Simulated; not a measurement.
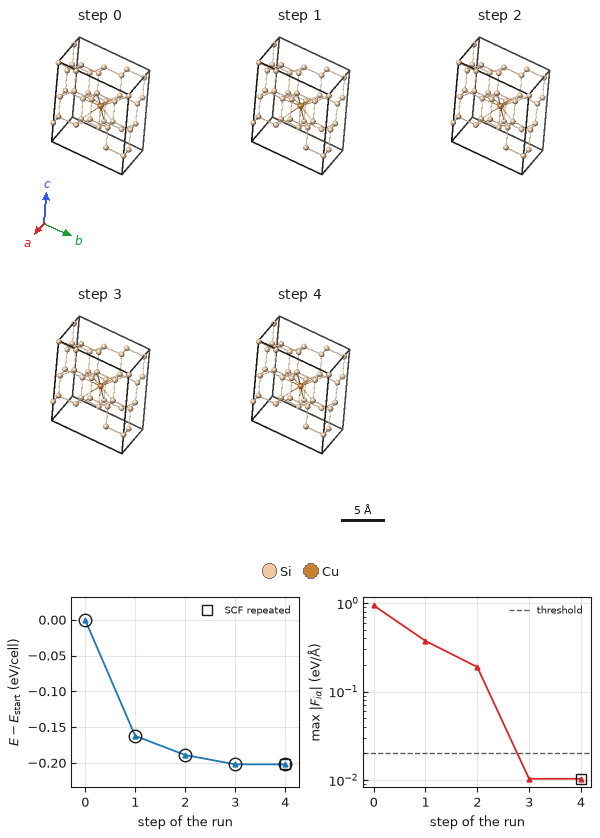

Frames of a relaxation of a defect cell of composition CuSi₃₂ (cell charge +1), marked on the history of the run. The picture is a ball-and-stick view of the cell of the calculation (origin shifted), seen slightly off an axis.

Case: Cu interstitial, charge +1, atoms relaxed.

The calculation used DFT PBE, scalar-relativistic, plane waves, PAW.

The input:
```yaml
crystal:
  lattice:
    - [5.470093659, -5.470093659, -5.470093659]
    - [-5.470093659, -5.470093659, 5.470093659]
    - [-5.470093659, 5.470093659, -5.470093659]
  atoms:
    - { symbol: Si, position: [0.5, 0.75, 0.0] }
    - { symbol: Si, position: [0.5, 0.0, 0.75] }
    - { symbol: Si, position: [0.5, 0.25, 0.5] }
    - { symbol: Si, position: [0.25, 0.75, 0.25] }
    - { symbol: Si, position: [0.5, 0.5, 0.25] }
    - { symbol: Si, position: [0.25, 0.0, 0.0] }
    - { symbol: Si, position: [0.25, 0.25, 0.75] }
    - { symbol: Si, position: [0.0, 0.75, 0.5] }
    - { symbol: Si, position: [0.25, 0.5, 0.5] }
    - { symbol: Si, position: [0.0, 0.0, 0.25] }
    - { symbol: Si, position: [0.0, 0.25, 0.0] }
    - { symbol: Si, position: [0.75, 0.75, 0.75] }
    - { symbol: Si, position: [0.0, 0.5, 0.75] }
    - { symbol: Si, position: [0.75, 0.0, 0.5] }
    - { symbol: Si, position: [0.75, 0.25, 0.25] }
    - { symbol: Si, position: [0.75, 0.5, 0.0] }
    - { symbol: Si, position: [0.25, 0.75, 0.0] }
    - { symbol: Si, position: [0.25, 1.0, 0.75] }
    - { symbol: Si, position: [0.25, 0.25, 0.5] }
    - { symbol: Si, position: [0.0, 0.75, 0.25] }
    - { symbol: Si, position: [0.25, 0.5, 0.25] }
    - { symbol: Si, position: [1.0, 1.0, 1.0] }
    - { symbol: Si, position: [0.0, 0.25, 0.75] }
    - { symbol: Si, position: [0.75, 0.75, 0.5] }
    - { symbol: Si, position: [0.0, 0.5, 0.5] }
    - { symbol: Si, position: [0.75, 1.0, 0.25] }
    - { symbol: Si, position: [0.75, 0.25, 0.0] }
    - { symbol: Si, position: [0.5, 0.75, 0.75] }
    - { symbol: Si, position: [0.75, 0.5, 0.75] }
    - { symbol: Si, position: [0.5, 1.0, 0.5] }
    - { symbol: Si, position: [0.5, 0.25, 0.25] }
    - { symbol: Si, position: [0.5, 0.5, 0.0] }
    - { symbol: Cu, position: [0.511159625, 0.5034785143, 0.5205634388] }
total_charge: 1
basis:
  ecutwfc: 420
  xc_grid: 2
kpoints:
  mp_grid: { grid: [2, 2, 2], shift: [0.5, 0.5, 0.5] }
hamiltonian:
  xc: pbe
scf:
  occupations: { method: gaussian, width: 0.02 }
output:
  forces: true
  stress: false
  eigenvalues: true
relax:
  adjacent_minimum: "off"
  f_tol: 0.02
  max_steps: 60
```

Launched with:
```bash
dft run input.yaml --threads 4 --pin off --max-ram 10240MiB --backend cpu --events-out ev --progress --plain --runs-dir out
```

Question: Describe the path.

Answer: Cu33 moves most: 0.16 Å roughly along [−1 0 −2]. Largest moves by element: Cu 0.16 Å, Si 0.07 Å. The lattice vectors keep their values. Near-neighbour distances that change, for instance: Si12–Cu33 2.261 → 2.434 Å, Si29–Cu33 2.582 → 2.739 Å, Si21–Cu33 2.891 → 2.760 Å, Si3–Cu33 2.307 → 2.434 Å. Among the angles between lasting bonds that change: Si21–Si9–Cu33 74.5° → 69.6°, Si31–Si3–Cu33 73.9° → 69.5°, Si24–Si12–Cu33 73.5° → 69.5°. Over 3 accepted moves (4 points after the start) the energy falls by 0.202 eV per cell of the calculation. Largest force component: 0.94 eV/Å at the start, 0.01 eV/Å at the end. 1 step only repeated the SCF at the same geometry. The run took 20 s on 4 threads of AMD EPYC 9R45 96-Core Processor (Zen 5), on a shared host, peak memory 1.6 GiB. From step 0 to 1: Si12 moves most (0.06 Å), energy −0.162 eV per cell of the calculation. From step 1 to 2: Si12 moves most (0.03 Å), energy −26.7 meV per cell of the calculation. From step 2 to 3: Cu33 moves most (0.13 Å), energy −13.1 meV per cell of the calculation. From step 3 to 4: energy 0.0 meV per cell of the calculation.

| step | E − E(0), meV/atom | largest force component, eV/Å | note |
| --- | --- | --- | --- |
| 0 | 0.00 | 0.9445 |  |
| 1 | -4.91 | 0.3748 |  |
| 2 | -5.73 | 0.1899 |  |
| 3 | -6.12 | 0.0103 |  |
| 4 | -6.12 | 0.0104 | same geometry, SCF repeated |

Limits of the set-up: the cell is charged, on a uniform background, and energies carry no finite-size correction.
